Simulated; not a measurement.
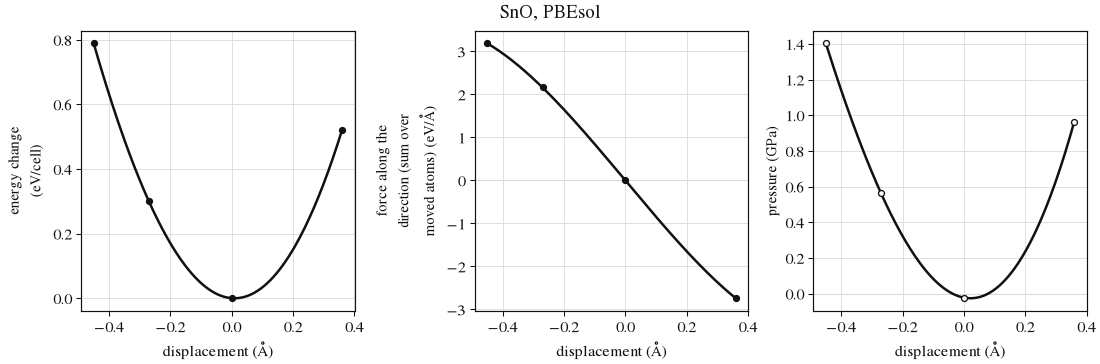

The figure shows the energy change, force along the direction (sum over moved atoms) and pressure against displacement for SnO, space group P4/nmm (No. 129).

Starting cell:
```
CELL_PARAMETERS angstrom
2.69103 -2.69103 0.00000
2.69103 2.69103 0.00000
0.00000 0.00000 9.50277
ATOMIC_POSITIONS crystal
Sn 0.75001 0.24999 0.87123
Sn 0.24999 0.75001 0.12877
Sn 0.74999 0.25001 0.37123
Sn 0.25001 0.74999 0.62877
O 0.25000 0.25000 0.25000
O 0.75000 0.75000 0.75000
O 0.25000 0.25000 0.75000
O 0.75000 0.75000 0.25000
```

Calculation: one atom of a crystal moved along a line, all else fixed, by plane-wave density functional theory with PAW datasets, free energies less that of the undisturbed cell, pressure positive in compression; scalar-relativistic. Level: PBEsol, no spin polarisation.

wave cutoff 420 eV; k mesh 10×10×4; occupations Gaussian; smearing width 0.15 eV; k shift (0, 0, 0) (mesh steps); start relaxed; moved atom 5; direction (0, 0, 1) (Cartesian unit vector).

Question: Does the undistorted structure sit at the bottom of the curve?

Answer: Yes: the energy rises on both sides of the starting structure, which is therefore a minimum along this path.

Question: Read off the course of the force along the direction (sum over moved atoms).

Answer: It falls from 3.19 eV/Å at displacement −0.45 Å to −2.74 eV/Å at 0.36 Å, and changes sign near 0.00 Å.

Question: Read off the course of the pressure.

Answer: It goes from 1.403 GPa at displacement −0.45 Å to 0.964 GPa at 0.36 Å, not monotonically, with a low of −0.023 GPa at 0.00 Å.

Cost: 4 of the runs behind this (PBEsol single point; inputs of 8 atoms) needed 41 s to 2.3 min of wall time each, on 2 threads of Intel Xeon at 2.5 GHz (Skylake/Cascade Lake). Launch command: `dft run input.yaml --threads 2 --pin off --max-ram 5120MiB --backend cpu --events-out ev --progress --plain --runs-dir out`. The hosts were shared, so the times are rough. The program was a development build.
